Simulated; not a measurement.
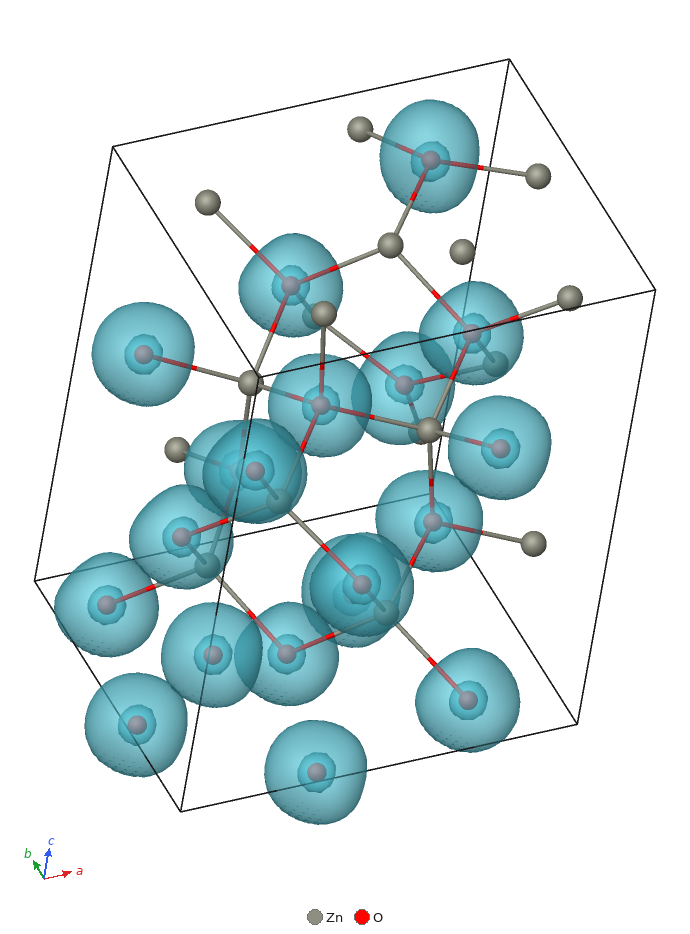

Figure 1: Zn17O18 (cell charge −2, with a compensating background) (cell with a defect). Isosurface of the electron localisation function at 0.65 (cyan), seen at an oblique angle. Core shells and regions of very low density are left out. Sticks mark near contacts.

The program warned that a starting moment wasn't kept; spin-polarised, but the moments vanished.

The calculation used DFT PBE, scalar-relativistic, plane waves, PAW.

In a PAW calculation such maps are meaningful between the atoms, not at the nuclei.

Input file:

```
crystal:
  lattice:
    - [-4.9190861691, -2.8400357239, 5.2932331742]
    - [4.9190861691, -2.8400357239, 5.2932331742]
    - [1.0e-10, 5.6800714478, 5.2932331742]
  atoms:
    - { symbol: Zn, position: [0.6115235307, 0.2824116071, 0.6054361515] }
    - { symbol: Zn, position: [0.2829287716, 0.9389074715, 0.2775810647] }
    - { symbol: Zn, position: [0.9393859742, 0.2823771943, 0.2776202399] }
    - { symbol: Zn, position: [0.2829041596, 0.6110781362, 0.6053398353] }
    - { symbol: Zn, position: [0.6115681433, 0.9388633438, 0.948960734] }
    - { symbol: Zn, position: [0.2772941101, 0.276780975, 0.9433348744] }
    - { symbol: Zn, position: [0.9367604615, 0.9362486516, 0.6028197525] }
    - { symbol: Zn, position: [0.939452576, 0.6110120036, 0.9489607403] }
    - { symbol: Zn, position: [0.5584213872, 0.2283220625, 0.2244615215] }
    - { symbol: Zn, position: [0.5570752284, 0.8892203095, 0.5558190125] }
    - { symbol: Zn, position: [0.2288149811, 0.5579229079, 0.2244275316] }
    - { symbol: Zn, position: [0.8896917786, 0.889203342, 0.2232162796] }
    - { symbol: Zn, position: [0.2205180791, 0.2200128253, 0.5537378967] }
    - { symbol: Zn, position: [0.5584429894, 0.5579295693, 0.894891786] }
    - { symbol: Zn, position: [0.2204991288, 0.8871327598, 0.8865504674] }
    - { symbol: Zn, position: [0.8897565225, 0.5565282922, 0.5558256321] }
    - { symbol: Zn, position: [0.8876423103, 0.2199864586, 0.8865605944] }
    - { symbol: O, position: [0.7597870989, 0.7592630818, 0.4258948883], spin: 0.5 }
    - { symbol: O, position: [0.7375888993, 0.4035656019, 0.737880562] }
    - { symbol: O, position: [0.4040906096, 0.0713250042, 0.4036509512] }
    - { symbol: O, position: [0.0718437455, 0.4035811028, 0.4036437431] }
    - { symbol: O, position: [0.4040659825, 0.7370734912, 0.7378806089] }
    - { symbol: O, position: [0.7376131865, 0.0713115096, 0.070140464] }
    - { symbol: O, position: [0.4025357469, 0.4020090793, 0.0685631291] }
    - { symbol: O, position: [0.0684204457, 0.0679137984, 0.7344649724] }
    - { symbol: O, position: [0.0718190558, 0.7371013353, 0.0701403947] }
    - { symbol: O, position: [0.6875309367, 0.3297737717, 0.3535893428], spin: 0.5 }
    - { symbol: O, position: [0.6792534974, 0.0211961298, 0.6877432666] }
    - { symbol: O, position: [0.3303781354, 0.687023007, 0.3534851108], spin: 0.5 }
    - { symbol: O, position: [0.0217218892, 0.0211610728, 0.3453059873] }
    - { symbol: O, position: [0.3467908693, 0.3463225133, 0.6818348376] }
    - { symbol: O, position: [0.6875792469, 0.6870122229, -0.0036740865], spin: 0.5 }
    - { symbol: O, position: [0.3468280817, 0.0152710221, 0.0128326813] }
    - { symbol: O, position: [0.0216976448, 0.6787315709, 0.6877420477] }
    - { symbol: O, position: [0.0157826441, 0.3462827161, 0.0128648942] }
  host:
    lattice:
      - [3.2793907794, 0.0, 0.0]
      - [-1.6396953897, 2.8400357239, 0.0]
      - [0.0, 0.0, 5.2932331742]
    atoms:
      - { symbol: Zn, position: [0.6666666667, 0.3333333333, 0.5006044116] }
      - { symbol: Zn, position: [0.3333333333, 0.6666666667, 0.0006044116] }
      - { symbol: O, position: [0.6666666667, 0.3333333333, 0.8797055884] }
      - { symbol: O, position: [0.3333333333, 0.6666666667, 0.3797055884] }
total_charge: -2
basis:
  ecutwfc: 420
  xc_grid: 2
kpoints:
  mp_grid: { grid: [2, 2, 2], shift: [0.5, 0.5, 0.5] }
hamiltonian:
  xc: pbe
scf:
  occupations: { method: gaussian, width: 0.01 }
output:
  forces: true
  stress: false
  eigenvalues: true
  populations: true
  charged_corrections:
    defect_position: [0.61131258, 0.61131258, 0.27797925]
    epsilon: [[10.5528, 0.0, 0.0], [0.0, 10.5528, 0.0], [0.0, 0.0, 11.5878]]
  write_density: true
  write_potential: true
  elf: true
  volumetric_format: npy
magnetization:
  spin_polarized: true
relax:
  adjacent_minimum: "off"
  f_tol: 0.025
  max_steps: 45
```

Launched as:

```sh
dft run input.yaml --threads 4 --pin off --max-ram 10240MiB --backend cpu --events-out ev --progress --plain --runs-dir out
```

Question: Describe the localisation domains.

Answer: The surface consists of 18 regions wrapped around O (the valence shell of each), counted in one cell of 35 atoms. Any copies at cell faces, edges or corners count once.

Values along some short contacts:
Zn–O (1.91 Å): the ELF peaks at about 0.80 in the valence shell of O, 0.6 Å from its nucleus, and is about 0.30 at the midpoint: no localised pair shows between them. Zn–O (1.99 Å): the ELF peaks at about 0.85 in the valence shell of O, 0.6 Å from its nucleus, and is about 0.25 at the midpoint (no shared electron pair shows on this line).

Question: Does the calculation make it a metal, or give it a gap?

Answer: It is gapped, with a Kohn–Sham gap of 1.9 eV on the k-point mesh, an upper bound to the gap of this method.

Time and hardware: the PBE relaxation behind this (35 atoms in its input) took 76 s (wall time) on 4 threads of Intel Xeon Platinum 8375C (Ice Lake), with a peak memory of 2.1 GiB. The machine was shared, and the program was a development build.
